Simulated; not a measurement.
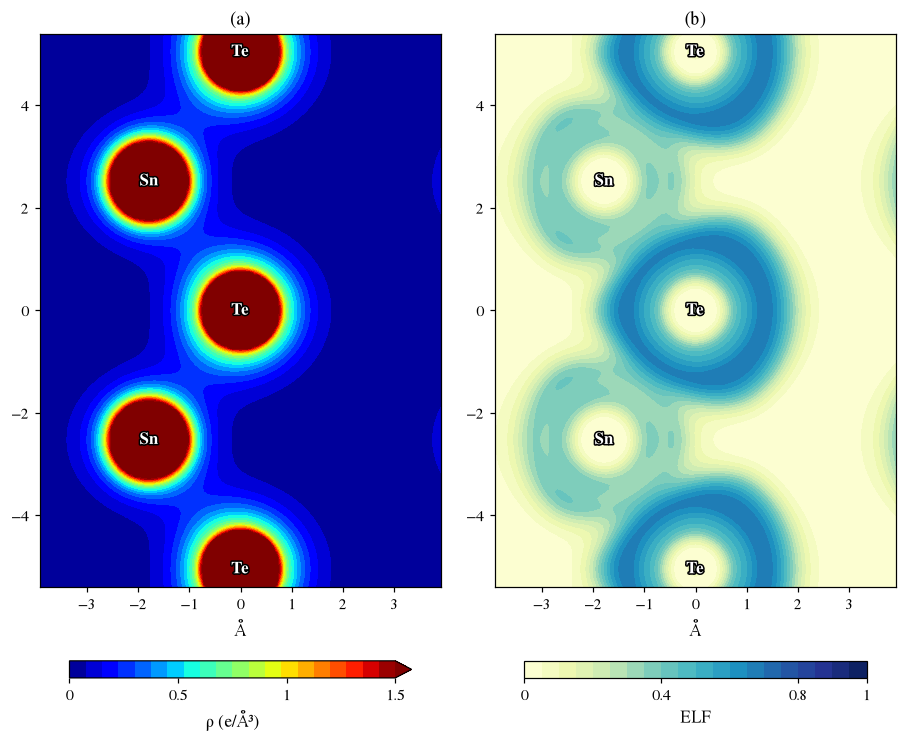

SnTe. (a) valence charge density (pseudo); (b) electron localisation function on the (101) plane of the conventional cell.

Space group F-43m; a structure from a database of computed crystals, not necessarily the ambient phase.

All numbers below come from Kohn-Sham DFT of a periodic cell, r2SCAN with D3(BJ), built-in PAW.

The density is the valence pseudo-density of a PAW calculation; it isn't the true density close to the nuclei.

Q: Interpret the plot.

A:
- The section cuts through Te and Sn sites.
- Sn–Te (3.09 Å): the density is about 0.25 e/Å³ at the midpoint; the ELF peaks at about 0.65 in the valence shell of Te, 1.3 Å from its nucleus, and is about 0.50 at the midpoint.
- Between the atoms the lowest density in this plane is 0.004 e/Å³.

The r2SCAN+D3(BJ) cell relaxation behind this (2 atoms in its input) needed 17 s of wall time on 2 threads of Intel Xeon Platinum 8488C (Sapphire Rapids), with a peak memory of 0.68 GiB. The host was shared, so the time is rough. The program was a development build.
